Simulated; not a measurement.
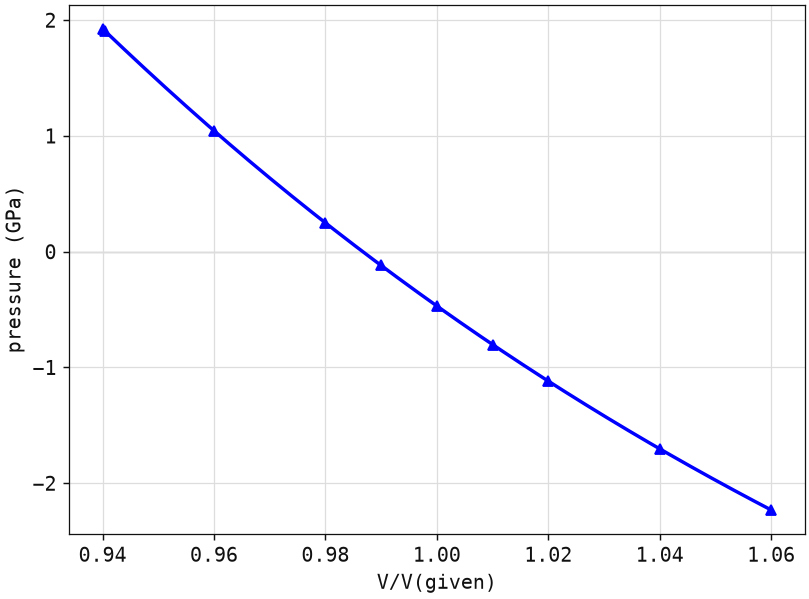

The picture above shows the pressure against V/V(given).

Computed with an electronic-structure code: periodic Kohn-Sham DFT of a crystal at fixed atoms, scaled to the stated factor times the given cell; pressure positive in compression, energy less spherical unpolarised free atoms. Level: PBE.

For which of these solids was it computed?
A. HfO₂, Fm-3m (No. 225), 11.2 Å³/atom
B. Be, P4_2/mnm (No. 136), 8.0 Å³/atom
C. Mg, P6_3/mmc (No. 194), 23.2 Å³/atom

Answer. C, Mg: pressure from −2.231 GPa to 1.926 GPa. The others give: Be, pressure from −4.4 GPa to 8.2 GPa; HfO₂, pressure from −11.0 GPa to 14.2 GPa.

For Be, limits of the calculation: no gap: field gradients move with the k mesh; the atomic fractions, and in a volume scan the shape, are frozen while scaling, which makes layered, chain and framework solids too stiff.

For HfO₂, limits of the calculation: no spin-orbit coupling on heavy atoms.

For Mg, limits of the calculation: no gap: field gradients move with the k mesh; the atomic fractions, and in a volume scan the shape, are frozen while scaling, which makes layered, chain and framework solids too stiff.

Run times: 18 timed runs behind this (inputs of 2 to 4 atoms) took 1.1 to 3.7 s of wall time each (median 1.5 s), on one thread of Intel Xeon 6975P-C (Granite Rapids) or Intel Xeon Platinum 8375C (Ice Lake). The hosts were shared, and the program was a development build.
